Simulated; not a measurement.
Input

```
crystal:
  lattice:
    - [-2.9665076467, 0.0, 0.0]
    - [-1.4832538233, -2.5690709826, 0.0]
    - [-1.4832538233, -0.8563569942, 9.6885734033]
  atoms:
    - { symbol: Ta, position: [1.0, 1.0, 0.0] }
    - { symbol: Ta, position: [0.25, 0.25, 0.25] }
    - { symbol: Ta, position: [0.5, 0.5, 0.5] }
    - { symbol: Ti, position: [0.75, 0.75, 0.75] }
basis:
  ecutwfc: 420
kpoints:
  mp_grid: { grid: [15, 15, 14] }
hamiltonian:
  xc: pbe
scf:
  occupations: { method: gaussian, width: 0.1 }
output:
  forces: true
  stress: true
  eigenvalues: true
  populations: true
  write_density: true
  write_potential: true
  elf: true
  volumetric_format: npy
relax:
  adjacent_minimum: "off"
  f_tol: 0.01
  max_steps: 45
  cell: { stress_tol: 0.05 }
```

Launched as:

```sh
dft run input.yaml --threads 2 --pin off --max-ram 5120MiB --backend cpu --events-out ev --progress --plain --runs-dir out
```

Below, planes, directions and counts refer to the conventional cell (a = 2.95 Å, b = 2.95 Å, c = 29.36 Å, α = 89.99°, β = 90.01°, γ = 120.00°).

The fields are those of the relaxed geometry.

Space group R-3m; computed without spin polarisation.

Level of theory: DFT PBE, scalar-relativistic, plane waves, PAW.

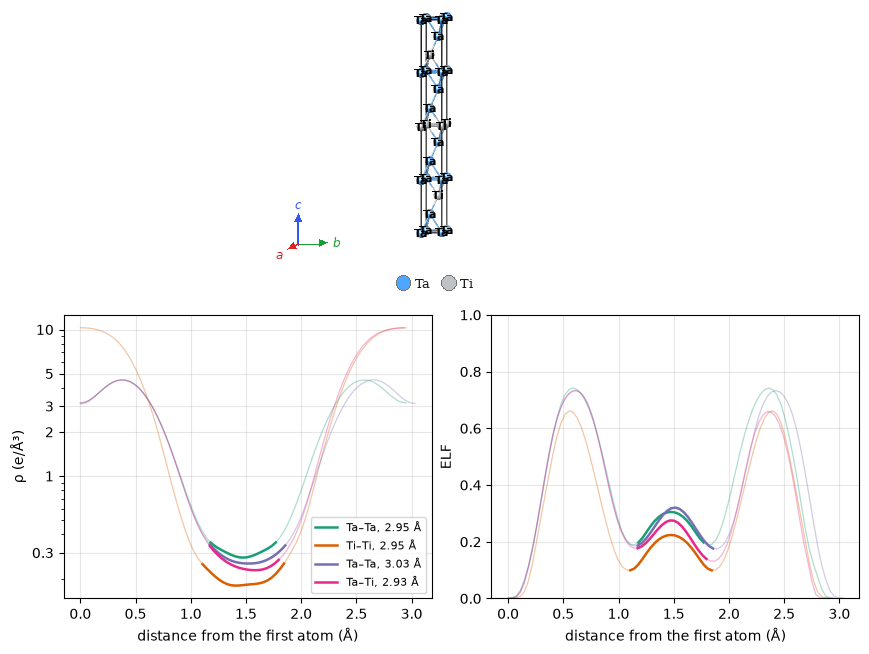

Ta3Ti. Valence electron density and ELF along straight lines between neighbouring atoms. Thin, pale parts lie inside the atomic spheres. The structure is drawn too.

Core electrons are frozen (PAW), and the valence fields are smoothed inside the atomic spheres.

Q: Compare the contacts.

A: Ta–Ta (2.95 Å): ρ at the midpoint is about 0.28 e/Å³; the ELF is about 0.30 at the midpoint.
Ti–Ti (2.95 Å): ρ is about 0.18 e/Å³ halfway; the ELF is about 0.20 at the midpoint (no shared electron pair shows on this line).
Ta–Ta (3.03 Å): ρ is about 0.25 e/Å³ halfway; the ELF is about 0.30 at the midpoint.
Ta–Ti (2.93 Å): ρ at the midpoint is about 0.23 e/Å³; the ELF is about 0.30 at the midpoint; no localised pair shows between them.

Time and hardware: the PBE cell relaxation behind this (4 atoms in its input) needed 4.8 min of wall time on 2 threads of Arm Neoverse V2. The host was shared, and the program was a development build.
